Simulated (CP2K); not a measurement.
## Electronic structure of WC in real space

```
W C
1.0
    -1.55046   -2.68548    0.00000
     1.55046   -2.68548    0.00000
     0.00000   -1.79032    2.53189
W C
1 1
Cartesian
  1.4933 -2.6959 0.0071
  0.0428 -3.5765 1.2325
```

Space group P1; a structure from a database of computed crystals, not necessarily the ambient phase; changed on purpose from its base cell (atoms moved at random by about 0.05 A); not relaxed (largest force 0.7 eV/Å); computed pressure about −3 GPa in this cell.

Theory: Kohn-Sham DFT of a periodic cell, PBE, GTH-PBE with UZH-TZVP basis in CP2K 2026.2.

The density is the valence pseudo-density of a pseudopotential calculation; it isn't the true density close to the nuclei.

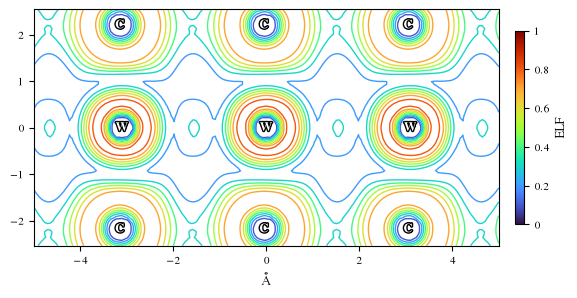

Figure 1. ELF on the (11̄0) plane of the conventional cell.

Question: Describe what can be read from this map.

Answer: The plane passes through W and C nuclei. W–C (2.21 Å): the ELF peaks at about 0.80 in the valence shell of C, 0.7 Å from its nucleus, and is about 0.25 at the midpoint. The features right at W lie inside the core regions, where the map follows smoothed inner orbitals and isn't to be read closely.

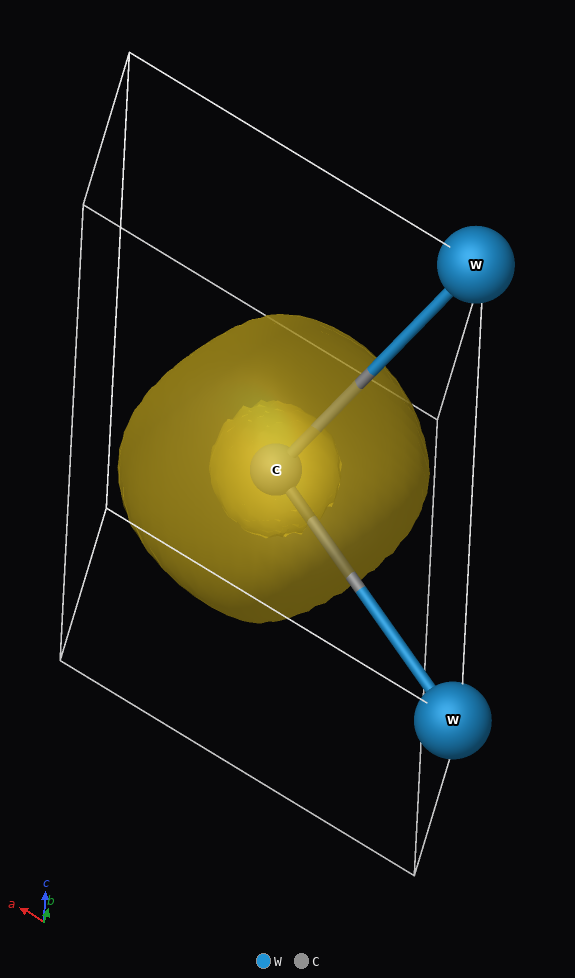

Figure 2. Isosurface of the ELF at 0.55 (yellow), seen at an oblique angle. Only the valence region is drawn (cores and ρ < 0.01 e/Å³ removed). Sticks mark near contacts.

Question: Describe the localisation domains.

Answer: The ELF exceeds this value in one region wrapped around C (its valence shell), counted in one cell of 2 atoms. Regions shared between cells count once. Profiles from the grid: W–C (2.09 Å): the ELF peaks at about 0.80 in the valence shell of C, 0.7 Å from its nucleus, and is about 0.30 at the midpoint. W–C (2.15 Å): the ELF peaks at about 0.80 in the valence shell of C, 0.7 Å from its nucleus, and is about 0.25 at the midpoint.

Time and hardware: the PBE single point behind this (2 atoms in its input) needed 2.7 min of wall time on one thread of Intel Xeon 6975P-C (Granite Rapids). The command was `OMP_NUM_THREADS=1 cp2k.psmp -i wc_scf.inp -o wc_scf.out`. The host was shared with other jobs, which can slow a run.
